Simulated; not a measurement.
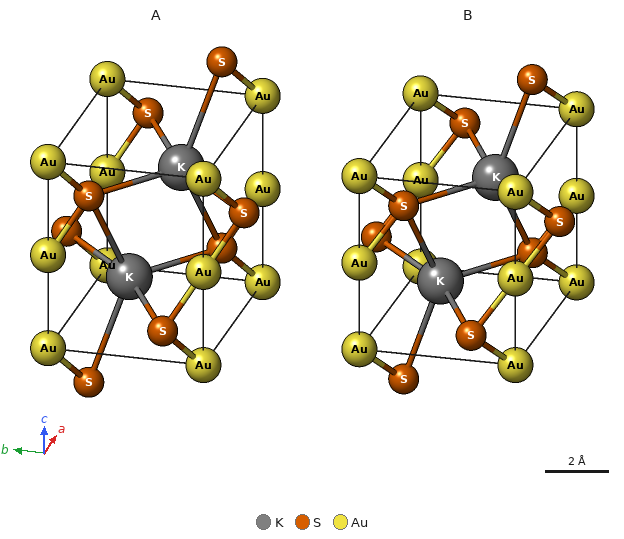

Two geometries of crystalline KAuS (set up in Cmcm), drawn at one scale. One is the start of a relaxation, the other its converged end. The picture is a ball-and-stick view of the cell of the calculation, seen from a free direction.

Computed with DFT PBE, scalar-relativistic, plane waves, PAW. (plane-wave cutoff 420 eV; k-point mesh 6 × 6 × 4; occupations gaussian; smearing width 0.02 eV; no spin polarisation; cell and atoms relaxed; force threshold 0.01 eV/Å; at most 80 steps)

Which geometry has the lower energy?

Structure A is the relaxed one. The largest moves relative to the cell, 0.11 Å, are those of S atoms. Largest moves by element: S 0.11 Å, K 0.04 Å. Au stays in place. Cell: a = b 5.046 → 5.035 Å (−0.2 %), c 6.685 → 7.191 Å (+7.6 %), γ 102.5° → 101.1°. Volume +7.7 %. Some distances before and after: K–S 3.598 → 3.883 Å, Au–K 3.379 → 3.449 Å, K–S 3.214 → 3.242 Å, K–S 3.330 → 3.356 Å. Among the angles between lasting bonds that change: Au–S–Au 92.3° → 101.2°, K–S–Au 133.8° → 129.4°, S–K–S 158.3° → 161.1°. The space group stays Cmcm (No. 63). After 7 accepted moves (8 points after the start) the energy has fallen by 46.3 meV per cell of the calculation. Largest force component: 0.16 eV/Å at the start, 0.002 eV/Å at the end. Pressure: 1.36 GPa at the start and 0.00 GPa at the end. The SCF was repeated once at an unchanged geometry on a basis and grid sized afresh for the cell, which shifted the energy by 1.5 meV per cell of the calculation at most.

The PBE cell relaxation behind this (6 atoms in its input) took 2.7 min on one thread of Arm Neoverse V1, with a peak memory of 0.53 GiB. Launch command: `dft run input.yaml --threads 1 --pin off --max-ram 2560MiB --backend cpu --events-out ev --progress --plain --runs-dir out`. The host was shared with other jobs. The program was a development build.
